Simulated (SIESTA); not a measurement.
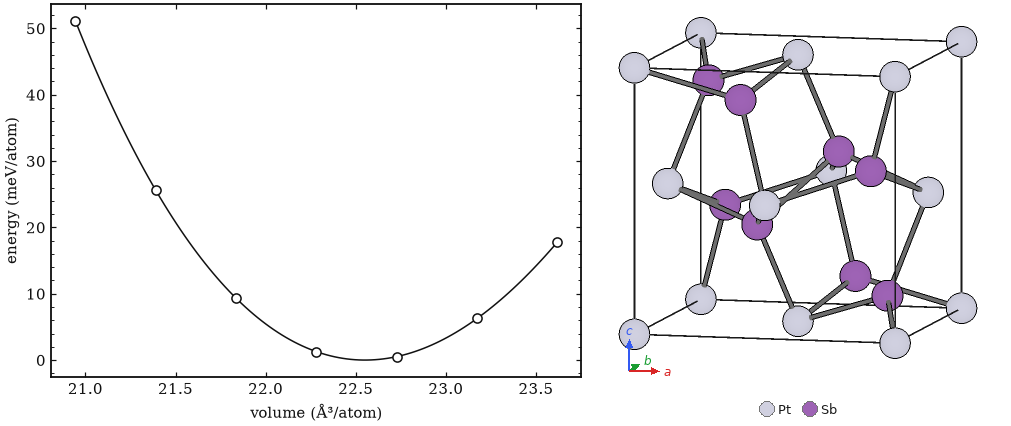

The figure shows the energy against volume for Sb₂Pt, space group Pa-3 (No. 205). The conventional cell is drawn beside the plot.

Structure:
```xyz
12
Lattice="6.4423 0.0000 0.0000 0.0000 6.4423 0.0000 0.0000 0.0000 6.4423" Properties=species:S:1:pos:R:3 pbc="T T T"
Pt    0.0000    3.2212    3.2212
Pt    3.2212    3.2212    0.0000
Pt    3.2212    0.0000    3.2212
Pt    0.0000    0.0000    0.0000
Sb    2.4178    0.8034    5.6389
Sb    0.8034    5.6389    2.4178
Sb    5.6389    2.4178    0.8034
Sb    4.0245    4.0245    4.0245
Sb    4.0245    5.6389    0.8034
Sb    5.6389    0.8034    4.0245
Sb    0.8034    4.0245    5.6389
Sb    2.4178    2.4178    2.4178
```

Computed with SIESTA 5.4.2: DFT in numerical atomic orbitals with pseudopotentials, no spin polarisation; energies at scaled volumes of the given cell, shape and fractions fixed, counted from the fit's minimum, third-order Birch-Murnaghan fit. Level: LDA.

- k mesh: 3×3×3
- occupations: Fermi–Dirac
- smearing width: 0.05 eV
- potentials: PseudoDojo 0.4 standard, converted to PSML, two zetas on semicore shells
- program settings: basis DZP, mesh cutoff 800 Ry

This calculation gives: equilibrium volume 22.55 Å³/atom and bulk modulus 124 GPa.

Now the level changes from LDA to PBEsol. What happens?

The equilibrium volume rises from 22.55 to 23.00 Å³/atom (+2.0 %) and the bulk modulus falls from 124 to 118 GPa (−4.8 %).

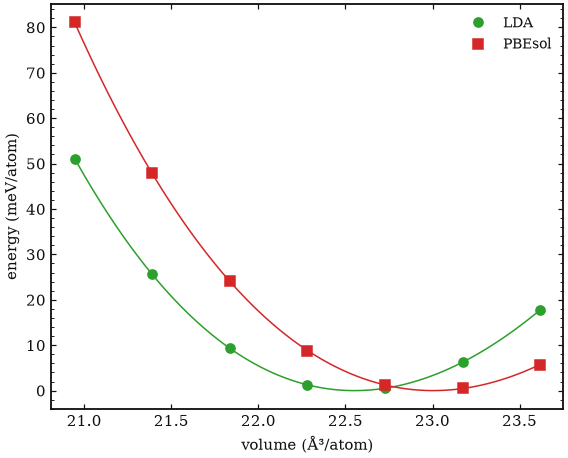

The two results together.

For both, limits of the calculation: mulliken charges of long orbitals; short basis over semicore shells; spin-orbit coupling left out, heavy elements.

V0 and the bulk modulus come from third-order Birch–Murnaghan fits.

Wall-clock times with 12 atoms in the input: LDA single point (7 runs), 4.6 to 5.8 min each; PBEsol single point (7 runs), 4.8 to 6.1 min each; LDA equation of state, 36 min; PBEsol equation of state, 38 min. They ran on one thread of Arm Neoverse V1. The times give a sense of scale, and aren't a controlled comparison. The hosts were shared, so the times are rough.
